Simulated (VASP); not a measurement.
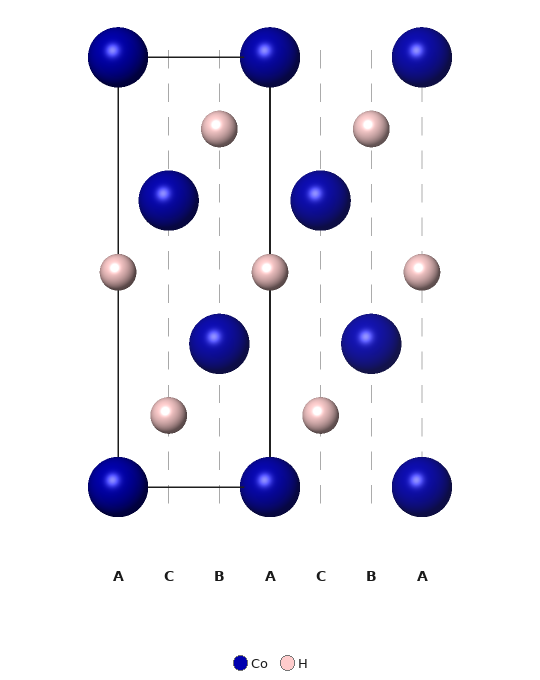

Projection along an edge of the hexagonal mesh, stacking direction [111] upwards. The dashed lines mark the three columns A (0, 0), B (1/3, 2/3) and C (2/3, 1/3). The box is the hexagonal cell of the face-centred cubic lattice. The sequence starts with the first layer at or above the cell's origin.

CoH (space group Fm-3m, No. 225): a cell listed in the Materials Project, as set up for an electronic-structure calculation.

**List the layers of one repeat.**

Co(A) – H(C) – Co(B) – H(A) – Co(C) – H(B) (six layers in 6.38 Å).

**How are the H layers alone stacked?**

H layers alone: CAB, the cubic close-packed type.

**Which positions between or in the H layers do the other atoms fill?**

Co: three octahedral sites, counted in one hexagonal cell.

Heights of the layers:

```
layer  atoms (column)  height (Å)  to next (Å)
    1           Co(A)        0.00         1.06
    2            H(C)        1.06         1.06
    3           Co(B)        2.13         1.06
    4            H(A)        3.19         1.06
    5           Co(C)        4.26         1.06
    6            H(B)        5.32         1.06
```

Run time: the PBE single point behind this (2 atoms in its input) took 17 s (wall time) on one MPI rank of AMD EPYC 9R45 (Zen 5). The command was `mpirun -np 1 vasp_std > vasp.out`. The host was shared with other jobs.
